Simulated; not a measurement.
Geometry relaxation, with input and output: Zn₇Sn₈O₂₅ (charge +1) (part 5 of 5)

Continued. System: Zn₇Sn₈O₂₅ (defect cell, 40 atoms in the cell, total charge +1). Method: DFT PBE, scalar-relativistic, plane waves, PAW, spin-polarised; cutoff 420 eV, 2×2×2 k-mesh, Gaussian smearing of 0.01 eV, collinear spins. The structure derives from a Materials Project entry. It belongs to a series of runs on one base structure; here: O on a Zn site (c), charge +1, atoms relaxed at the host's cell.

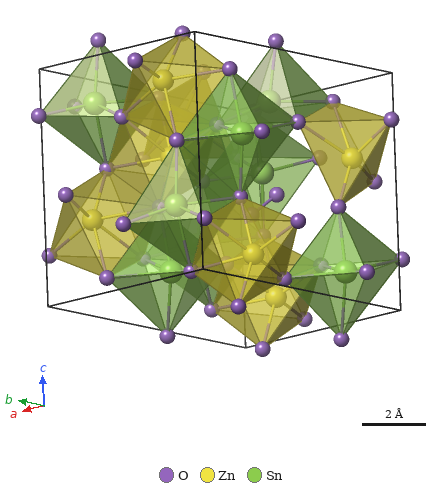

Figure 1. The geometry at step 11 of the log (polyhedral view of the cell of the calculation, seen at an oblique angle; polyhedra are completed across the faces of the cell).

Trajectory as extended XYZ, continued
```
40
Lattice="0.0000 6.2026 4.7594 -5.3716 -3.1013 4.7594 5.3716 -3.1013 4.7594" Properties=species:S:1:pos:R:3:forces:R:3 step=10 energy=-85612.83742
O    -0.0719    0.0750    5.8135   -0.2069   0.0239   0.0181
Zn   -0.0014   -3.1489   10.0792    0.0058   0.0028  -0.0013
Zn   -2.6671    1.5560    9.9780   -0.0020  -0.0035   0.0002
Zn    2.7283    1.6079   10.1879    0.0006  -0.0071  -0.0161
Zn    0.0263    0.0176    9.0785    0.0083   0.0037   0.0011
Zn    0.0132    3.0977    4.2551   -0.0063  -0.0092   0.0050
Zn    2.7564   -1.6201    4.1944    0.0053  -0.0122   0.0049
Zn   -2.6218   -1.6054    4.3509   -0.0141   0.0124  -0.0124
Sn    0.0564   -0.0072    2.2104   -0.0101   0.0237   0.0013
Sn   -0.0096   -3.1265    6.9459    0.0199  -0.0407   0.0186
Sn   -2.6590    1.5397    6.8876   -0.0002   0.0087  -0.0157
Sn    2.7745    1.6780    7.0251    0.0185   0.0062  -0.0044
Sn    0.0935    0.0087   12.1551    0.0018   0.0007  -0.0003
Sn    0.0309    3.1243    7.3617   -0.0288   0.0014  -0.0221
Sn    2.7374   -1.7091    7.4672    0.0180  -0.0103   0.0081
Sn   -2.6664   -1.5462    7.3644   -0.0379   0.0047   0.0110
O    -1.1343   -1.7694    5.9418   -0.0012   0.0223  -0.0079
O     4.2301   -1.5952    5.9747   -0.0071  -0.0106   0.0001
O     1.6967    3.0121    5.9434    0.0088  -0.0100   0.0051
O     1.6650   -0.0132   10.7213   -0.0017  -0.0015   0.0021
O     1.1290    0.0459    5.6847    0.2071  -0.0079  -0.0432
O    -3.4275   -0.0959    5.9184    0.0121  -0.0129  -0.0015
O    -0.7634    1.3875   10.7680   -0.0028   0.0064   0.0017
O    -0.7303    4.5443    5.9481    0.0017   0.0043   0.0065
O    -0.8760    1.9118    5.8578   -0.0127  -0.0021   0.0112
O    -0.8150   -1.3998   10.7614   -0.0008  -0.0033  -0.0007
O    -3.5250   -2.9446    5.9474    0.0111   0.0045   0.0045
O     1.8123   -2.8713    5.9530    0.0026   0.0077   0.0020
O     1.0742    1.5734    8.2370    0.0039   0.0090   0.0033
O    -4.2668    1.5687    8.2955    0.0059  -0.0036  -0.0013
O    -1.6315   -3.0525    8.3846    0.0034   0.0118  -0.0122
O    -1.6055   -0.0959    3.4924   -0.0008  -0.0059   0.0093
O     0.8558   -1.6414    8.2157   -0.0145  -0.0014   0.0091
O     0.8571    1.4938    3.4131    0.0080  -0.0093   0.0037
O     3.6517    2.9099    8.3891   -0.0011   0.0058   0.0114
O    -1.8046    2.9030    8.2812    0.0038  -0.0029  -0.0063
O    -1.8270    0.1253    8.2308    0.0002  -0.0051  -0.0007
O     3.4181    0.0758    8.1527   -0.0025  -0.0012   0.0017
O     0.9310   -1.4805    3.4335    0.0011   0.0046   0.0080
O     0.8218   -4.5064    8.3187    0.0038  -0.0039  -0.0018
40
Lattice="0.0000 6.2026 4.7594 -5.3716 -3.1013 4.7594 5.3716 -3.1013 4.7594" Properties=species:S:1:pos:R:3:forces:R:3 step=11 energy=-85612.83836
O    -0.0739    0.0767    5.8166    0.0061   0.0001  -0.0009
Zn    0.0001   -3.1492   10.0772   -0.0033   0.0005   0.0002
Zn   -2.6678    1.5559    9.9766   -0.0003  -0.0019   0.0037
Zn    2.7281    1.6059   10.1814   -0.0003   0.0020  -0.0053
Zn    0.0276    0.0188    9.0769    0.0052   0.0039  -0.0017
Zn    0.0125    3.0970    4.2557   -0.0032  -0.0052  -0.0002
Zn    2.7562   -1.6221    4.1963   -0.0020   0.0064   0.0006
Zn   -2.6229   -1.6039    4.3507    0.0002  -0.0026  -0.0051
Sn    0.0561   -0.0061    2.2113   -0.0003   0.0017  -0.0008
Sn   -0.0086   -3.1285    6.9462   -0.0014   0.0028   0.0016
Sn   -2.6596    1.5400    6.8864    0.0016  -0.0020  -0.0025
Sn    2.7756    1.6783    7.0244   -0.0117  -0.0034  -0.0001
Sn    0.0935    0.0077   12.1546    0.0005   0.0025   0.0020
Sn    0.0292    3.1250    7.3595   -0.0001   0.0049   0.0042
Sn    2.7375   -1.7099    7.4694   -0.0001  -0.0023   0.0010
Sn   -2.6668   -1.5459    7.3654   -0.0019  -0.0058   0.0040
O    -1.1322   -1.7669    5.9426    0.0029   0.0027   0.0007
O     4.2295   -1.5957    5.9759    0.0046   0.0054   0.0000
O     1.6971    3.0111    5.9433    0.0006   0.0024  -0.0040
O     1.6635   -0.0136   10.7201   -0.0003  -0.0021   0.0013
O     1.1293    0.0485    5.6753    0.0045  -0.0037  -0.0009
O    -3.4258   -0.0979    5.9181   -0.0024   0.0016   0.0023
O    -0.7643    1.3878   10.7683    0.0006  -0.0067   0.0007
O    -0.7307    4.5465    5.9485    0.0003   0.0016   0.0003
O    -0.8789    1.9142    5.8568   -0.0003  -0.0019   0.0031
O    -0.8145   -1.4014   10.7619    0.0015   0.0004   0.0006
O    -3.5239   -2.9443    5.9488    0.0029   0.0046   0.0008
O     1.8139   -2.8719    5.9547   -0.0038   0.0030   0.0025
O     1.0757    1.5767    8.2388   -0.0026  -0.0008  -0.0031
O    -4.2662    1.5678    8.2952   -0.0027  -0.0037  -0.0012
O    -1.6313   -3.0530    8.3832    0.0019  -0.0008   0.0010
O    -1.6043   -0.0950    3.4960    0.0022  -0.0026   0.0024
O     0.8551   -1.6438    8.2188    0.0001   0.0005   0.0030
O     0.8575    1.4926    3.4156    0.0044   0.0061  -0.0032
O     3.6523    2.9098    8.3900    0.0034  -0.0066  -0.0019
O    -1.8054    2.9037    8.2799   -0.0038  -0.0008   0.0022
O    -1.8269    0.1257    8.2313   -0.0014   0.0002  -0.0034
O     3.4158    0.0762    8.1550    0.0044   0.0004  -0.0012
O     0.9313   -1.4809    3.4330   -0.0014   0.0006   0.0008
O     0.8224   -4.5083    8.3191   -0.0029  -0.0005  -0.0022
40
Lattice="0.0000 6.2026 4.7594 -5.3716 -3.1013 4.7594 5.3716 -3.1013 4.7594" Properties=species:S:1:pos:R:3:forces:R:3 step=12 energy=-85612.83836
O    -0.0739    0.0767    5.8166    0.0061  -0.0001  -0.0004
Zn    0.0001   -3.1492   10.0772   -0.0030   0.0004  -0.0003
Zn   -2.6678    1.5559    9.9766   -0.0005  -0.0017   0.0034
Zn    2.7281    1.6059   10.1814   -0.0002   0.0015  -0.0065
Zn    0.0276    0.0188    9.0769    0.0055   0.0042  -0.0020
Zn    0.0125    3.0970    4.2557   -0.0036  -0.0052   0.0002
Zn    2.7562   -1.6221    4.1963   -0.0019   0.0060   0.0010
Zn   -2.6229   -1.6039    4.3507    0.0000  -0.0024  -0.0050
Sn    0.0561   -0.0061    2.2113   -0.0003   0.0015  -0.0009
Sn   -0.0086   -3.1285    6.9462   -0.0014   0.0028   0.0015
Sn   -2.6596    1.5400    6.8864    0.0018  -0.0018  -0.0028
Sn    2.7756    1.6783    7.0244   -0.0116  -0.0033  -0.0001
Sn    0.0935    0.0077   12.1546    0.0005   0.0024   0.0020
Sn    0.0292    3.1250    7.3595   -0.0005   0.0049   0.0037
Sn    2.7375   -1.7099    7.4694   -0.0002  -0.0025   0.0013
Sn   -2.6668   -1.5459    7.3654   -0.0016  -0.0060   0.0037
O    -1.1322   -1.7669    5.9426    0.0030   0.0026   0.0011
O     4.2295   -1.5957    5.9759    0.0046   0.0055  -0.0001
O     1.6971    3.0111    5.9433    0.0006   0.0023  -0.0041
O     1.6635   -0.0136   10.7201   -0.0003  -0.0021   0.0013
O     1.1293    0.0485    5.6753    0.0027  -0.0036  -0.0013
O    -3.4258   -0.0979    5.9181   -0.0024   0.0016   0.0021
O    -0.7643    1.3878   10.7683    0.0007  -0.0067   0.0007
O    -0.7307    4.5465    5.9485    0.0003   0.0017   0.0004
O    -0.8789    1.9142    5.8568   -0.0003  -0.0020   0.0033
O    -0.8145   -1.4014   10.7619    0.0014   0.0004   0.0007
O    -3.5239   -2.9443    5.9488    0.0029   0.0045   0.0007
O     1.8139   -2.8719    5.9547   -0.0039   0.0029   0.0025
O     1.0757    1.5767    8.2388   -0.0026  -0.0009  -0.0032
O    -4.2662    1.5678    8.2952   -0.0027  -0.0036  -0.0012
O    -1.6313   -3.0530    8.3832    0.0019  -0.0008   0.0011
O    -1.6043   -0.0950    3.4960    0.0022  -0.0026   0.0025
O     0.8551   -1.6438    8.2188    0.0001   0.0005   0.0031
O     0.8575    1.4926    3.4156    0.0043   0.0061  -0.0028
O     3.6523    2.9098    8.3900    0.0034  -0.0066  -0.0018
O    -1.8054    2.9037    8.2799   -0.0037  -0.0008   0.0021
O    -1.8269    0.1257    8.2313   -0.0014   0.0003  -0.0034
O     3.4158    0.0762    8.1550    0.0044   0.0005  -0.0011
O     0.9313   -1.4809    3.4330   -0.0014   0.0007   0.0009
O     0.8224   -4.5083    8.3191   -0.0029  -0.0005  -0.0023
```

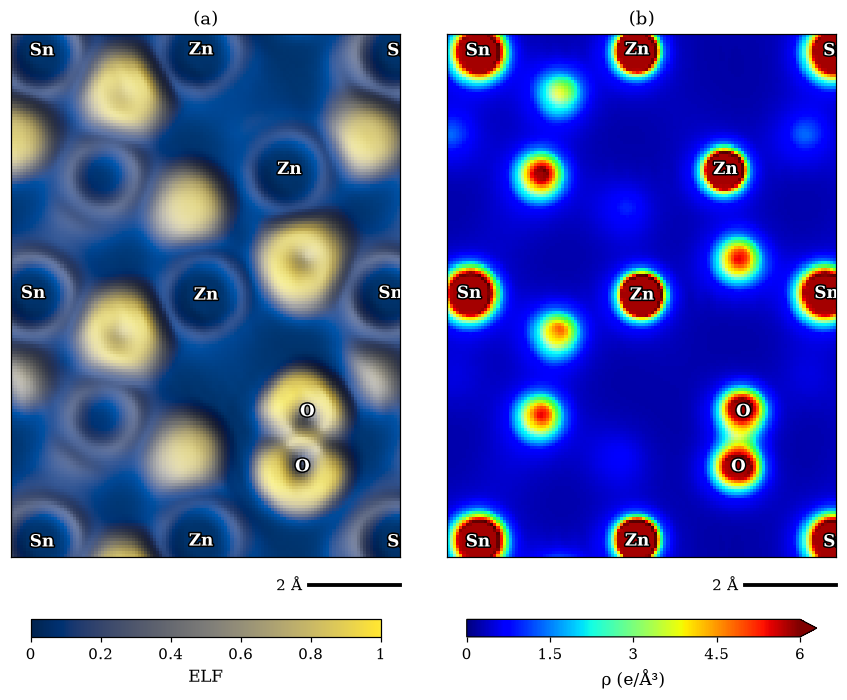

Figure 2. (a) electron localisation function; (b) valence charge density (pseudo) on the (011) plane of the calculation cell. Atoms in the plane: O, Zn and Sn. Away from the nuclei the density in this plane falls to 0.02 e/Å³ at its lowest. The plotted fields are those of the smooth pseudo-waves, so they aren't physical inside the PAW spheres.

The run was set up as follows.

The input
```yaml
crystal:
  lattice:
    - [0.0, 6.2026101541, 4.7593783794]
    - [-5.3716179633, -3.1013050771, 4.7593783794]
    - [5.3716179633, -3.1013050771, 4.7593783794]
  atoms:
    - { symbol: O, position: [0.4350988277, 0.386084267, 0.4317777766], spin: 0.143 }
    - { symbol: Zn, position: [0.3646593823, 0.8725732065, 0.871711349] }
    - { symbol: Zn, position: [0.8667647199, 0.8670365658, 0.3649353842] }
    - { symbol: Zn, position: [0.8798803368, 0.3714237045, 0.8721891569] }
    - { symbol: Zn, position: [0.6337956923, 0.6293881353, 0.6295919428] }
    - { symbol: Zn, position: [0.630557278, 0.1325797759, 0.134763307] }
    - { symbol: Zn, position: [0.1222202045, 0.1303347823, 0.6332762179] }
    - { symbol: Zn, position: [0.1338872515, 0.6325710247, 0.1474326572] }
    - { symbol: Sn, position: [0.1551375641, 0.1556405245, 0.1569830601] }
    - { symbol: Sn, position: [0.1485904858, 0.655418237, 0.6486258507] }
    - { symbol: Sn, position: [0.6450066949, 0.6468876337, 0.1537924799] }
    - { symbol: Sn, position: [0.6623761084, 0.1490704462, 0.6577804533] }
    - { symbol: Sn, position: [0.8482663276, 0.8440108994, 0.8560167505] }
    - { symbol: Sn, position: [0.8516417017, 0.3451595779, 0.351263461] }
    - { symbol: Sn, position: [0.3423033041, 0.3594072525, 0.8617151739] }
    - { symbol: Sn, position: [0.3453297257, 0.8491435928, 0.3487197633] }
    - { symbol: O, position: [0.2287881053, 0.620493187, 0.4046795218], spin: 0.143 }
    - { symbol: O, position: [0.247825181, 0.1110694402, 0.8943282265] }
    - { symbol: O, position: [0.7450342, 0.0982021938, 0.411282426] }
    - { symbol: O, position: [0.7465271754, 0.597612792, 0.908841964] }
    - { symbol: O, position: [0.4216867904, 0.250916569, 0.5312226801], spin: 0.143 }
    - { symbol: O, position: [0.4022336943, 0.738147735, 0.098778016] }
    - { symbol: O, position: [0.8998994686, 0.7500094133, 0.606204089] }
    - { symbol: O, position: [0.9038746951, 0.2457677806, 0.1017425782] }
    - { symbol: O, position: [0.6075139524, 0.3870458687, 0.2425248782], spin: 0.143 }
    - { symbol: O, position: [0.6005052249, 0.9078128609, 0.7522887689] }
    - { symbol: O, position: [0.0976242024, 0.9088643402, 0.241818982] }
    - { symbol: O, position: [0.1087848187, 0.403060629, 0.7367432979] }
    - { symbol: O, position: [0.7572337513, 0.3949747699, 0.59784621] }
    - { symbol: O, position: [0.7477368744, 0.894303491, 0.0978246964] }
    - { symbol: O, position: [0.2550405137, 0.9041528848, 0.5979961945] }
    - { symbol: O, position: [0.2327703819, 0.4002274567, 0.0919698322], spin: 0.143 }
    - { symbol: O, position: [0.3980368744, 0.5897233618, 0.7444139737] }
    - { symbol: O, position: [0.3976981018, 0.0759006176, 0.234226361], spin: 0.143 }
    - { symbol: O, position: [0.8975479909, 0.0921830436, 0.7645649377] }
    - { symbol: O, position: [0.8900428903, 0.592379999, 0.255105455] }
    - { symbol: O, position: [0.5891011675, 0.7466987504, 0.3976202117] }
    - { symbol: O, position: [0.5838630612, 0.2541591408, 0.8918271152] }
    - { symbol: O, position: [0.087527815, 0.240465907, 0.4034041415], spin: 0.143 }
    - { symbol: O, position: [0.0944543357, 0.7477680993, 0.8984264735] }
  host:
    lattice:
      - [2.6858089816, 1.5506525385, 4.7593783794]
      - [-2.6858089816, 1.5506525385, 4.7593783794]
      - [0.0, -3.1013050771, 4.7593783794]
    atoms:
      - { symbol: Zn, position: [0.3663585562, 0.3663585562, 0.3663585562] }
      - { symbol: Zn, position: [0.6336414438, 0.6336414438, 0.6336414438] }
      - { symbol: Sn, position: [0.1501688642, 0.1501688642, 0.1501688642] }
      - { symbol: Sn, position: [0.8498311358, 0.8498311358, 0.8498311358] }
      - { symbol: O, position: [0.0505505877, 0.4454694456, 0.7597792598] }
      - { symbol: O, position: [0.7597792598, 0.0505505877, 0.4454694456] }
      - { symbol: O, position: [0.4454694456, 0.7597792598, 0.0505505877] }
      - { symbol: O, position: [0.9494494123, 0.5545305544, 0.2402207402] }
      - { symbol: O, position: [0.5545305544, 0.2402207402, 0.9494494123] }
      - { symbol: O, position: [0.2402207402, 0.9494494123, 0.5545305544] }
total_charge: 1
basis:
  ecutwfc: 420
  xc_grid: 2
kpoints:
  mp_grid: { grid: [2, 2, 2], shift: [0.5, 0.5, 0.5] }
hamiltonian:
  xc: pbe
scf:
  occupations: { method: gaussian, width: 0.01 }
output:
  forces: true
  stress: false
  eigenvalues: true
  populations: true
  charged_corrections:
    defect_position: [0.36635856, 0.36635856, 0.36635856]
    epsilon: [[13.6397, 0.0, 0.0], [0.0, 13.6397, 0.0], [0.0, 0.0, 22.4588]]
  write_density: true
  write_potential: true
  elf: true
  volumetric_format: npy
magnetization:
  spin_polarized: true
relax:
  adjacent_minimum: "off"
  f_tol: 0.025
  max_steps: 45
```

Launched with:
```bash
dft run input.yaml --threads 4 --pin off --max-ram 10240MiB --backend cpu --events-out ev --progress --plain --runs-dir out
```

Key numbers

| quantity | value |
| --- | --- |
| outcome | converged |
| electrons treated | 345 |
| free energy | −85612.8384 eV |
| Fermi energy | 8.480 eV |
| gap on the k-point mesh | 0.83 eV |
| net moment of the cell | 1.00 μB |
| integrated absolute moment | 1.20 μB |
| final volume | 475.72 Å³ |
| largest force (length of the vector) at the end | 0.012 eV/Å |
| hardware | 4 threads of Oxide Virtual Turin-like (Zen 5), 32 GiB of memory available, shared host |
| wall time | 9 min (CPU time 32 min) |
| peak memory | 2.4 GiB |

Remarks

Warnings of the run: starting moments were lost or changed. The cell is charged and computed with a neutralising background, so its energy and pressure depend on the cell and aren't those of a real crystal.
